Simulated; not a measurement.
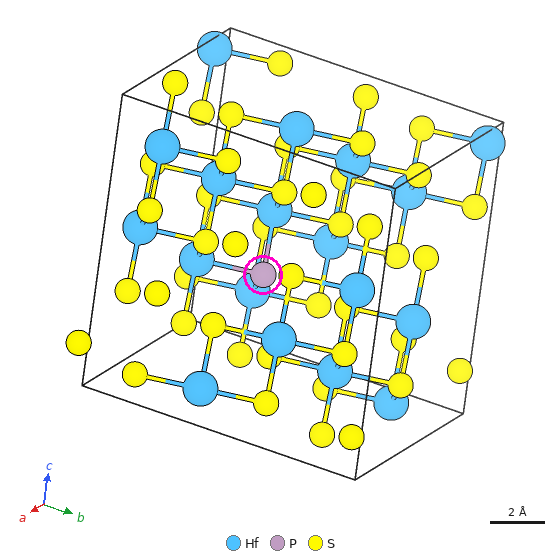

The crystal in a ball-and-stick representation, seen slightly off an axis. One supercell is outlined, and atoms on its boundary appear in each equivalent place. The host is HfS$_{2}$, in a cell of 48 sites, and the cell carries a charge of +1. A ring marks the defect's site.

> Which defect is modelled here, and what are its neighbours?

Phosphorus on a sulfur site (a substitutional impurity). It is bonded to three Hf in a trigonal pyramidal arrangement at about 2.6 Å. Some metal-metal contacts may not be counted.

The atoms were relaxed in the host's cell with the program, DFT PBE+D3(BJ), scalar-relativistic, plane waves, PAW.

Time and hardware: the PBE+D3(BJ) relaxation behind this took 3 min of wall time on 4 threads of Intel Xeon 6975P-C (Granite Rapids). Shared machine; development build.
